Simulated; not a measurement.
System: TaS₂, space group R3m (No. 160).

Structure:
```
CELL_PARAMETERS angstrom
1.66881 0.96349 6.32841
-1.66881 0.96349 6.32841
0.00000 -1.92698 6.32841
ATOMIC_POSITIONS crystal
Ta 0.16675 0.16675 0.16675
S 0.41845 0.41845 0.41845
S 0.58181 0.58181 0.58181
```

Method: all-electron LAPW DFT, no spin polarisation; energies at scaled volumes of the given cell, shape and fractions fixed, counted from the fit's minimum, third-order Birch-Murnaghan fit. Level: LDA.

- k mesh: 9×9×9
- occupations: Fermi–Dirac
- smearing width: 0.05 eV
- potentials: all electron LAPW, scalar relativistic
- program settings: basis error eV/atom 0.002

Describe the result: the energy and pressure against volume. The volume takes the values 19.13, 19.54, 19.94, 20.35, 20.76, 21.16, 21.57 Å³/atom.

A third-order Birch–Murnaghan fit gives V0 = 19.50 Å³/atom, B0 = 138 GPa and B′ = 4.2. The energy is 3.08 meV/atom at volume 19.13 Å³/atom and 79.57 meV/atom at 21.57 Å³/atom; the lowest computed point is at volume 19.54 Å³/atom (0.04 meV/atom). The pressure falls from 2.74 GPa at volume 19.13 Å³/atom to −11.25 GPa at 21.57 Å³/atom, and changes sign near 19.50 Å³/atom.

```csv
volume (Å³/atom),energy (meV/atom),pressure (GPa)
19.13,3.08,2.74
19.54,0.04,-0.27
19.94,4.23,-2.97
20.35,14.91,-5.39
20.76,31.42,-7.56
21.16,53.16,-9.50
21.57,79.57,-11.25
```

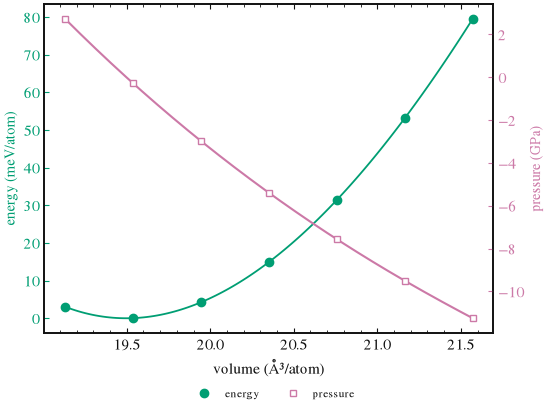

Note: the atomic fractions, and in a volume scan the shape, are frozen while scaling, which makes layered, chain and framework solids too stiff.

Run time: the LDA equation of state behind this (3 atoms in its input) took 5 min on 2 threads of Intel Xeon Platinum 8375C (Ice Lake). The host was shared, and the program was a development build.
